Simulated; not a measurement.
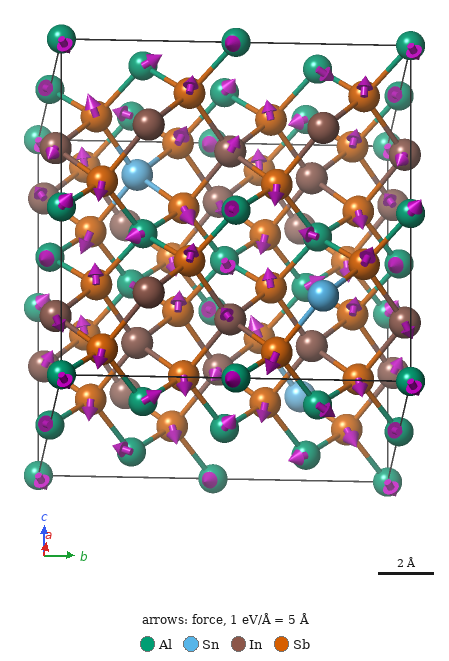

Starting geometry of a defect cell of composition Al8In7SnSb16 (coarse preliminary run) with the computed forces as purple arrows. A ball-and-stick model of the conventional cell (2 times the calculation's cell), seen from a free direction. Lengths and directions refer to the drawn axes.

Case: Sn on a In site (c), charge +0, atoms relaxed at the host's cell.

These are results of an electronic-structure code, DFT PBE, scalar-relativistic, plane waves, PAW, not measurements. Set-up: plane-wave cutoff 420 eV; k-point mesh 1 × 1 × 1; occupations gaussian; smearing width 0.02 eV; collinear spin; atoms relaxed in a fixed cell; force threshold 0.025 eV/Å; at most 45 steps.

Is this structure relaxed? If not, where do the atoms go?

It isn't relaxed: the largest force vector, on Sb atoms, is 0.18 eV/Å. The final displacements follow the starting forces only in part (cosine between the two patterns 0.84). After 1 accepted move (2 points after the start) the energy has fallen by 55.0 meV per cell of the calculation. Largest force component: 0.17 eV/Å at the start, 0.018 eV/Å at the end. The line search rejected the trial step at point 1 of the run, counted from 0. The largest moves, 0.038 Å, are those of In atoms. Largest moves by element: In 0.038 Å, Sb 0.035 Å, Al 0.029 Å. Sn stays in place. The lattice vectors keep their values. Near-neighbour distances that change, for instance: Sb–Sn 2.848 → 2.883 Å, In–Sb 2.848 → 2.873 Å, Al–Sb 2.717 → 2.697 Å, Al–Sb 2.717 → 2.729 Å.

Timing: the PBE relaxation behind this (32 atoms in its input) took 40 s on 4 threads of Arm Neoverse V2, with a peak memory of 1.7 GiB. The command was `dft run input.yaml --threads 4 --pin off --max-ram 8192MiB --backend cpu --events-out ev --progress --plain --runs-dir out`. The machine was shared with other jobs. The program was a development build.
